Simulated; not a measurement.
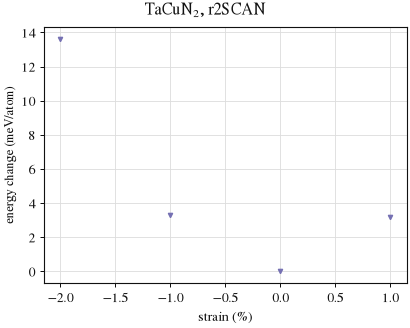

Plotted: energy change against strain for TaCuN₂, space group R-3m (No. 166).

The given structure:
```yaml
crystal:
  lattice:
    - [3.13919, 0.00000, 0.00000]
    - [-1.56959, 2.71862, 0.00000]
    - [0.00000, 0.00000, 17.38824]
  atoms:
    - { symbol: Ta, position: [0.66667, 0.33333, 0.83333] }
    - { symbol: Ta, position: [0.33333, 0.66667, 0.16667] }
    - { symbol: Ta, position: [0.00000, 0.00000, 0.50000] }
    - { symbol: Cu, position: [0.00000, 0.00000, 0.00000] }
    - { symbol: Cu, position: [0.66667, 0.33333, 0.33333] }
    - { symbol: Cu, position: [0.33333, 0.66667, 0.66667] }
    - { symbol: N, position: [0.33333, 0.66667, 0.77278] }
    - { symbol: N, position: [0.00000, 0.00000, 0.89389] }
    - { symbol: N, position: [0.00000, 0.00000, 0.10611] }
    - { symbol: N, position: [0.66667, 0.33333, 0.22722] }
    - { symbol: N, position: [0.66667, 0.33333, 0.43945] }
    - { symbol: N, position: [0.33333, 0.66667, 0.56055] }
```

Computed with an electronic-structure code: energy, stress and cell of a relaxed crystal along a series of strains, atoms and what the cell freedom names relaxed within the symmetry; plane waves with PAW datasets, Γ-centred k mesh; energies extrapolated to zero smearing. Level: r2SCAN, no spin polarisation.

- wave cutoff: 500 eV
- k mesh: 12×12×2
- occupations: Gaussian
- smearing width: 0.02 eV
- strain kind: biaxial in the ab plane
- cell freedom: length and tilt of c free

From this curve and the settings, what does the calculation give for the band gap, volume change and c/a at the same points?

The band gap stays open and runs from 0.623 eV at strain −2 % to 0.792 eV at 1 %. The volume change rises from −3.00 % at strain −2 % to 1.49 % at 1 %. The c/a falls from 5.7089 at strain −2 % to 5.4564 at 1 %.

```tsv
strain (%)	band gap (eV)	volume change (%)	c/a
-2	0.623	-3.00	5.7089
-1	0.691	-1.50	5.6231
0	0.747	0.00	5.5391
1	0.792	1.49	5.4564
```

Caveats: a crossing between the sampled k points may be missed.

Wall-clock times with 12 atoms in the input: r2SCAN single point, 70 s; r2SCAN cell relaxation (3 runs), 4.3 to 5 min each. They ran on one thread of Arm Neoverse V1. Launch command: `dft run input.yaml --threads 1 --pin off --max-ram 2560MiB --backend cpu --events-out ev --progress --plain --runs-dir out`. This isn't a like-for-like benchmark. The hosts were shared with other jobs. The program was a development build.
